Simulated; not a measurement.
The structure in question:

```xyz
3
Lattice="3.3910 0.0870 0.1506 -1.6202 2.8633 -0.0614 0.7563 0.0808 16.3504" Properties=species:S:1:pos:R:3 pbc="T T T"
W     2.1466    2.9860    8.2050
Se    0.4364    1.9884    9.8757
Se    0.4199    1.9724    6.4932
```

What crystal do these data define?

Answer. The compound is WSe$_{2}$. The cell has 3 atoms, namely 1 W, 2 Se. The polyhedra are WSe6 trigonal prisms; they share edges. Around each W lie six Se in a distorted trigonal prismatic arrangement at 2.46 to 2.64 Å. Se is linked to three W in a trigonal pyramidal arrangement at 2.46 to 2.64 Å. Some metal-metal contacts may not be counted. The contacts within bonding distance build WSe2 layers parallel to (001).

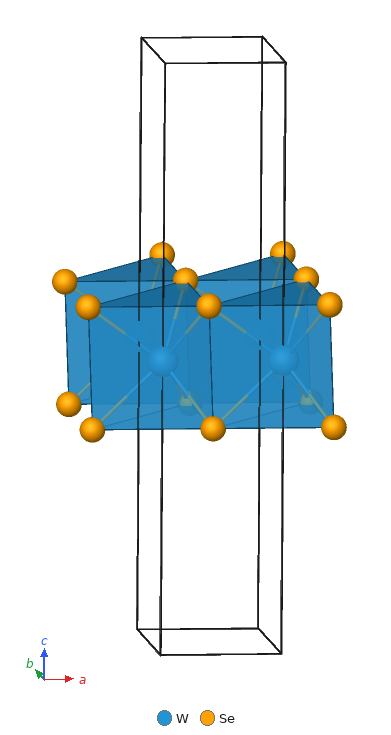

This polyhedral model is shown slightly off an axis. The lines enclose the simulation cell; boundary atoms appear with their images. A few atoms beyond the faces are included.

The model was built from a structure listed in the Materials Project. The cell was then strained or its atoms displaced on purpose. The program was used for an electronic-structure calculation on it.

At this level of theory the run's own cell isn't at rest (forces up to 1.7 eV/Å), so its distances can differ from those at equilibrium, the more so the softer the solid.

Cost: the PBEsol single point behind this (3 atoms in its input) took 20 s of wall time on 2 threads of Arm Neoverse V2, with a peak memory of 0.73 GiB. Launch command: `dft run input.yaml --threads 2 --pin off --max-ram 5120MiB --backend cpu --events-out ev --progress --plain --runs-dir out`. The host was shared, and the program was a development build.
